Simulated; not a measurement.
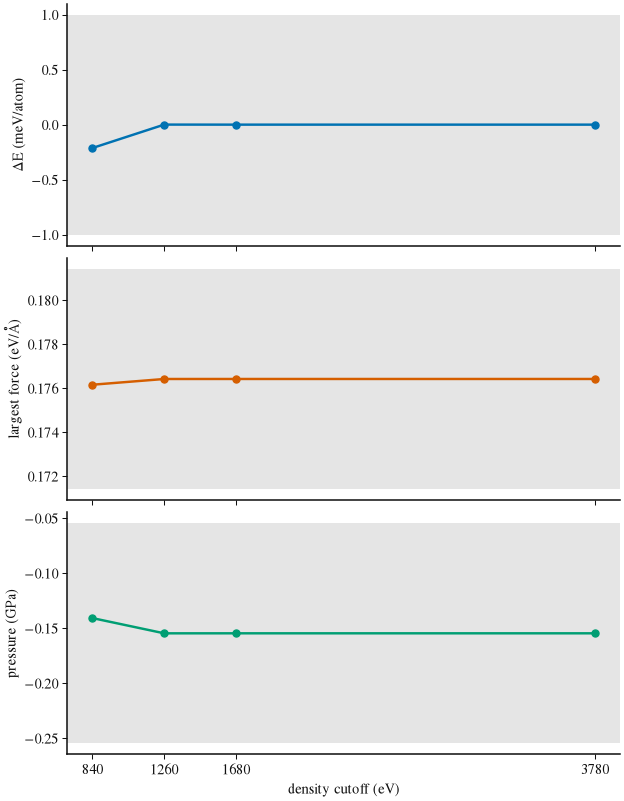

One cell, run at 4 values of the density cutoff.
InP3 (R-3m, 8 atoms in the cell); DFT PBEsol, scalar-relativistic, plane waves, PAW; cutoff 420 eV, 6×6×6 k-mesh, Gaussian smearing of 0.1 eV.
ΔE is the free energy less its value at the largest setting, 3780 eV.
Dashed lines or grey bands mark the tolerance: 1 meV/atom, 0.005 eV/Å and 0.1 GPa.
The atoms sit off their equilibrium sites.

Question: From which setting is the free energy converged to 1 meV/atom?

Answer: The free energy is within 1 meV/atom of the largest setting's value at every setting shown, 840 eV included. The largest deviation is 0.2 meV/atom.

Question: How does the largest force behave (tolerance 0.005 eV/Å)?

Answer: The largest force is within 0.005 eV/Å of the largest setting's value at every setting shown, 840 eV included. The largest deviation is 0.0003 eV/Å.

Question: And the pressure, to 0.1 GPa?

Answer: The pressure is within 0.1 GPa of the largest setting's value at every setting shown, 840 eV included. The largest deviation is 0.01 GPa.

Run times: 4 timed runs behind this (PBEsol single point; inputs of 8 atoms) took 14 to 19 s of wall time each, on 2 threads of Intel Xeon at 2.5 GHz (Skylake/Cascade Lake). The hosts were shared with other jobs. The program was a development build.
